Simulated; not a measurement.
**Mending a single-point calculation on TiAl$_{2}$**

System: TiAl$_{2}$ (6 atoms in the cell).
Method of the first run: DFT, PBE, plane waves, PAW, no spin polarisation.

The structure derives from an entry of the Crystallography Open Database. The run did not end well. Text and figures count atoms from 1; the logs count them from 0 in places.

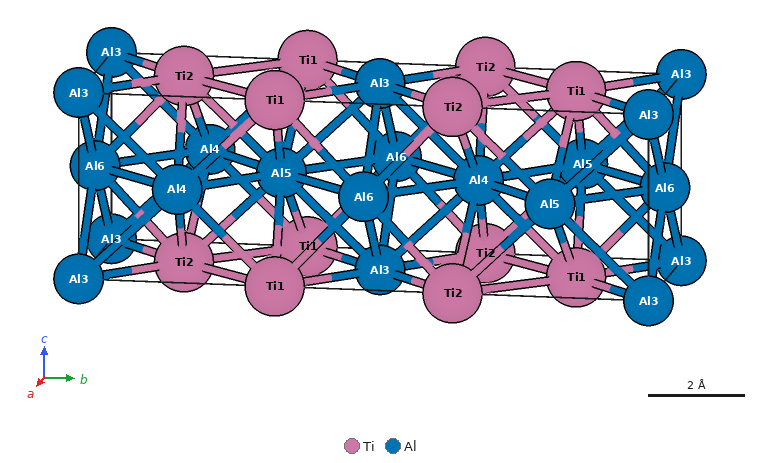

Fig. 1: The structure (ball-and-stick view of the cell 2 times as large as that of the calculation, set on its symmetry axes, seen slightly off an axis; atoms are numbered from 1 in the order of the input). Near neighbours in the crystal (not all of them lie inside the picture): Ti has 10 Al at 2.73 to 2.89 Å and 2 Ti at 3.01 Å; Al has 8 Al at 2.81 to 2.90 Å and 4 Ti at 2.73 to 2.76 Å; Al has 6 Al at 2.72 to 2.90 Å and 6 Ti at 2.82 to 2.89 Å.

## The input, the first run
```yaml
crystal:
  lattice:
    - [3.9332707236, 0.0, 0.0]
    - [0.0, 4.0077470563, 0.0]
    - [1.9666353618, 0.0, 6.074736006]
  atoms:
    - { symbol: Ti, position: [0.6560194564, 0.0, 0.6879610872] }
    - { symbol: Ti, position: [0.3439805436, 0.0, 0.3120389128] }
    - { symbol: Al, position: [0.0, 0.0, 0.0] }
    - { symbol: Al, position: [0.8270919802, 0.5, 0.3458160397] }
    - { symbol: Al, position: [0.1729080198, 0.5, 0.6541839603] }
    - { symbol: Al, position: [0.5, 0.5, 0.0] }
basis:
  ecutwfc: 420
kpoints:
  mp_grid: { grid: [9, 9, 6] }
hamiltonian:
  xc: pbe
scf:
  occupations: { method: gaussian, width: 0.1 }
  max_iter: 3
output:
  forces: true
  eigenvalues: true
  stress: true
```

Command:
```bash
dft run input.yaml --threads 1 --pin off --max-ram 2560MiB --backend cpu --events-out ev --progress --plain --runs-dir out
```

Hardware: 1 thread of Intel Xeon @ 2.50GHz (Skylake/Cascade Lake), 189 GiB of memory available, shared host.

## Output, shortened to warnings, some set-up lines, iterations and results (the first run)
```
Warning: crystal.symmetry: narrowed to the stabiliser of the k-point mesh — unitary ops 8 → 4; excluded 4 operations that carry a point of the 9×9×6 mesh (shift [0, 0, 0]) off the mesh (the run samples exactly the mesh kpoints.mp_grid names, as under crystal.symmetry.detect: false, and its converged state has the mesh's symmetry, not the crystal's; ε∞, the Born charges and the force constants of …
Error: did not converge after 3 iterations: dr2 = 6.63e-5 (threshold 1.00e-7), under the density mixer `msr1`, which `scf.mixing.algorithm: auto` chose by the deck's other keys (type `scf.mixing.algorithm: msr1` to keep it); raise `scf.max_iter`, which need not help a stalled SCF, or adjust the mixing (`scf.mixing`) or, under a smearing, its width (`scf.occupations.width`, in either direction: …
Basis set: ecut = 420 eV, 1903 PW (Γ), exchange–correlation on 54×54×90 points (8 copies of the dense FFT grid, shifted against one another)
Symmetry: 4 space group operations
k-points: 140 of 486
Initial density: superposition of atomic densities (neutral atoms: chi_scale 0, normalization atom), corrected by the library's trained network
[...]
SCF iter   1: F=—  HF=-7151.916132 eV  |F-HF|=—  |Δ(HF+E_count)|=         —  Δρ=2.63e-3  dr2=6.02e-3  ethr=1.77e-3  ⟨swp⟩=4.2  Hψ=33741  notcnv=0
SCF iter   2: F=—  HF=-7151.915588 eV  |F-HF|=—  |Δ(HF+E_count)|=   5.44e-4  Δρ=1.38e-3  dr2=1.74e-3  ethr=1.67e-5  ⟨swp⟩=3.0  Hψ=15882  notcnv=0
SCF iter   3: F=—  HF=-7151.915625 eV  |F-HF|=—  |Δ(HF+E_count)|=   3.74e-5  Δρ=2.19e-4  dr2=6.63e-5  ethr=4.84e-6  ⟨swp⟩=2.9  Hψ=16975  notcnv=0
Error: did not converge after 3 iterations: dr2 = 6.63e-5 (threshold 1.00e-7), under the density mixer `msr1`, which `scf.mixing.algorithm: auto` chose by the deck's other keys (type `scf.mixing.algorithm: msr1` to keep it); raise `scf.max_iter`, which need not help a stalled SCF, or adjust the …
```

What went wrong, and how is the input to be mended?

A setting was made wrong on purpose: too few SCF iterations. The cap is below what the field needs. The run did not converge: “did not converge after 3 iterations: dr2 = 6.63e-5 (threshold 1.00e-7), under the density mixer `msr1`, which `scf.mixing.algorithm: auto` chose by the deck's other keys (type `scf.mixing.algorithm: msr1` to keep it) …” Its last values aren't those of a finished run. The program warns: the k-point mesh lowers the symmetry that the run can use. Likely cause: The residual was still falling when the limit of 3 iterations cut the run off.

A run of the same system that converges differs from this input as follows (lines with − go, lines with + come):
```diff
-  max_iter: 3
```

## Output, shortened to warnings, some set-up lines, iterations and results (the second run)
```
Warning: crystal.symmetry: narrowed to the stabiliser of the k-point mesh — unitary ops 8 → 4; excluded 4 operations that carry a point of the 9×9×6 mesh (shift [0, 0, 0]) off the mesh (the run samples exactly the mesh kpoints.mp_grid names, as under crystal.symmetry.detect: false, and its converged state has the mesh's symmetry, not the crystal's; ε∞, the Born charges and the force constants of …
Basis set: ecut = 420 eV, 1903 PW (Γ), exchange–correlation on 54×54×90 points (8 copies of the dense FFT grid, shifted against one another)
Symmetry: 4 space group operations
k-points: 140 of 486
Initial density: superposition of atomic densities (neutral atoms: chi_scale 0, normalization atom), corrected by the library's trained network
[...]
SCF iter   1: F=—  HF=-7151.916345 eV  |F-HF|=—  |Δ(HF+E_count)|=         —  Δρ=2.66e-3  dr2=6.69e-3  ethr=1.77e-3  ⟨swp⟩=6.2  Hψ=17061  notcnv=0
SCF iter   2: F=—  HF=-7151.915564 eV  |F-HF|=—  |Δ(HF+E_count)|=   7.81e-4  Δρ=1.38e-3  dr2=1.60e-3  ethr=1.86e-5  ⟨swp⟩=1.0  Hψ=4485  notcnv=0
SCF iter   3: F=—  HF=-7151.915472 eV  |F-HF|=—  |Δ(HF+E_count)|=   9.25e-5  Δρ=3.24e-4  dr2=1.63e-4  ethr=4.45e-6  ⟨swp⟩=2.5  Hψ=5320  notcnv=0
SCF iter   4: F=—  HF=-7151.915448 eV  |F-HF|=—  |Δ(HF+E_count)|=   2.34e-5  Δρ=7.45e-5  dr2=7.91e-6  ethr=4.52e-7  ⟨swp⟩=2.0  Hψ=4149  notcnv=0
SCF iter   5: F=—  HF=-7151.915614 eV  |F-HF|=—  |Δ(HF+E_count)|=   1.65e-4  Δρ=1.91e-5  dr2=3.23e-7  ethr=2.20e-8  ⟨swp⟩=2.0  Hψ=4548  notcnv=0
SCF iter   6: F=-7151.915614 eV  HF=-7151.915614 eV  |F-HF|=5.37e-9  |Δ(HF+E_count)|=   2.06e-8  Δρ=3.94e-6  dr2=1.43e-8  ethr=2.78e-10  ⟨swp⟩=7.4  Hψ=13763  notcnv=0
SCF 1 converged in 6 iterations: F = -7151.915614 eV  dr2 = 1.43e-8
SCF converged after 6 iterations
Free energy (F): -7151.915614 eV
Harris-Foulkes:  -7151.915614 eV  (|F-HF|=5.37e-9)
Internal energy: -7151.902423 eV  (E = F + TS)
E sigma→0 (E₀):  -7151.909018 eV
Entropy (-TS):   -0.013191 eV (-2.198 meV/atom)
Fermi energy:    10.250070 eV
--- Per-component energies (eV) ---
  E_band       = -321.697168
  E_kinetic    = 640.052573
  E_local      = -2343.866438  (includes V_loc(G=0)·N_el)
  E_nonlocal   = 59.439760
  E_hartree    = 1021.713711
  E_xc         = -355.825993
  E_vxc        = -362.305920  (∫ρ·V_xc dr)
  E_paw        = -3966.320775  (= ΣΔE_a)
  E_vpaw       = -358.442560  (= ΣTr[D̂ρ^β])
  E_aug_tail   = 0.000236  (compensation charges beyond the density's cutoff)
  E_ewald      = -2207.095497
  E_smearing   = -0.013191  (= −TS)
  E_closure    = -0.000000  (closes the sum)
  Σ components = -7151.915614   (vs F -7151.915614, Δ=0.00e0)
--- Forces (eV/Å), atoms counted from 1 ---
  atom   1  Ti     0.00231873     0.00000000    -0.00109815
  atom   2  Ti    -0.00231873     0.00000000     0.00109815
  atom   3  Al     0.00000000     0.00000000     0.00000000
  atom   4  Al     0.00027764     0.00000000    -0.00745509
  atom   5  Al    -0.00027764     0.00000000     0.00745509
  atom   6  Al     0.00000000     0.00000000     0.00000000
  max |Σ_I F_I| component: 8.67e-19 eV/Å
--- Stress (GPa, compression-positive) ---
        0.024125       0.000000       0.000849
        0.000000       0.004007       0.000000
        0.000849       0.000000       0.025785
  P = ⅓ Tr σ = 0.0180 GPa (0.180 kbar)
```

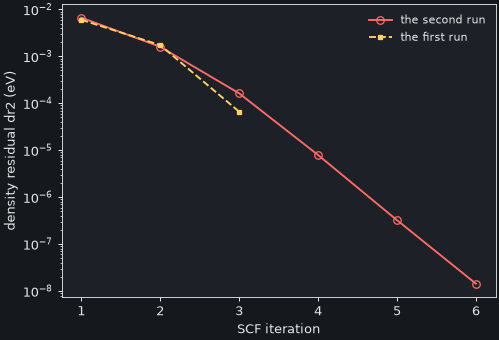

Fig. 2: Convergence of the two runs: density residual dr2 against the SCF iteration. The second run takes 6 iterations in all, and the first run stops after 3.

## The two runs side by side

```tsv
quantity	the first run	the second run
outcome	not converged	converged
free energy per atom (eV)	–	−1191.9859
gap on the mesh (eV)	–	0.00
pressure (GPa)	–	0.02
volume per atom (Å³)	–	15.96
largest force (eV/Å)	–	0.007
SCF iterations	–	6
irreducible k-points	–	140
plane waves at Γ	–	1903
wall time (shared host)	40 s	51 s
```

Notes on the second run: Warnings of the run: the k-point mesh lowers the symmetry that the run can use.
